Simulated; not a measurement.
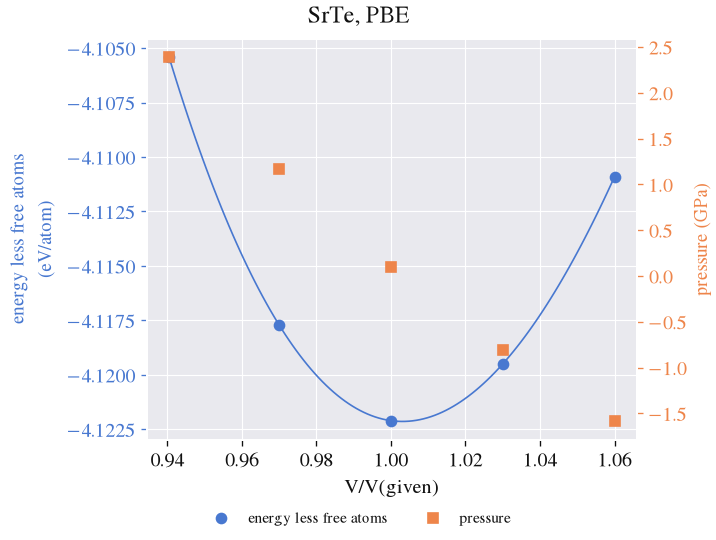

The picture above shows the energy less free atoms and pressure against V/V(given) for SrTe, space group Fm-3m (No. 225).

Cell as given: a = 4.746 Å, b = 4.746 Å, c = 4.746 Å, α = 60.00°, β = 60.00°, γ = 60.00°; 2 atoms.

How it was computed, with an electronic-structure code: periodic Kohn-Sham DFT of a crystal at fixed atoms, scaled to the stated factor times the given cell; pressure positive in compression, energy less spherical unpolarised free atoms. Level: PBE.

method all-electron LAPW; relativity scalar; k mesh 7×7×7; occupations Fermi–Dirac; smearing width 0.01 eV; basis error target 0.5 (meV/atom); nucleus Gaussian.

V(given) is 37.79 Å³/atom.

**How stiff is the solid, and where is its volume at rest?**

A third-order Birch–Murnaghan fit gives V0 = 37.91 Å³/atom, B0 = 32.5 GPa and B′ = 4.2.

**How does the pressure vary with V/V(given)?**

It falls from 2.392 GPa at V/V(given) 0.941 to −1.588 GPa at 1.060, and changes sign near 1.003.

Limits of the calculation: no spin-orbit coupling on heavy atoms.

The computed values:

```csv
V/V(given),energy less free atoms (eV/atom),pressure (GPa)
0.941,-4.1054,2.392
0.970,-4.1177,1.169
1.000,-4.1221,0.103
1.030,-4.1195,-0.808
1.060,-4.1109,-1.588
```

Run times: 5 timed runs behind this (inputs of 2 atoms) took 5.5 to 15 s of wall time each (median 5.7 s), on one thread (processor not recorded). The program was a development build.
